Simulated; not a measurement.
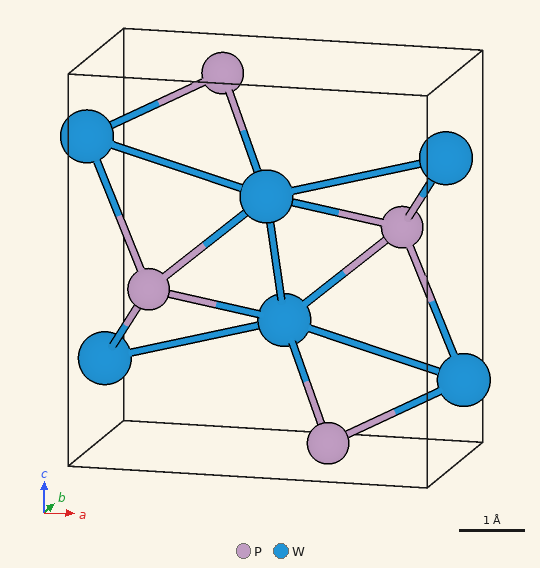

This ball-and-stick model is shown slightly off an axis. The frame is the conventional unit cell; atoms at its boundary are shown with their periodic copies.

The box has a = 5.740 Å, b = 3.265 Å, c = 6.207 Å, α = 90.00°, β = 90.00°, γ = 90.00°.

Q: Which compound is drawn?

A: PW. The cell holds 4 P, 4 W, counting shared atoms by their share.

Q: State the space group and its number.

A: Pnma (No. 62), with P on 4c and W on 4c.

The structure was taken from a structure as deposited in the Crystallography Open Database. Earlier steps of the study, as a rule a relaxation of our own, may have changed the cell and positions, so they can lie some per cent off the listed ones. It was the input of a calculation with the program.

Cost: the r2SCAN single point behind this (8 atoms in its input) took 5.9 min on 2 threads of Intel Xeon at 2.5 GHz (Skylake/Cascade Lake), with a peak memory of 1.6 GiB. The host was shared with other jobs. The program was a development build.
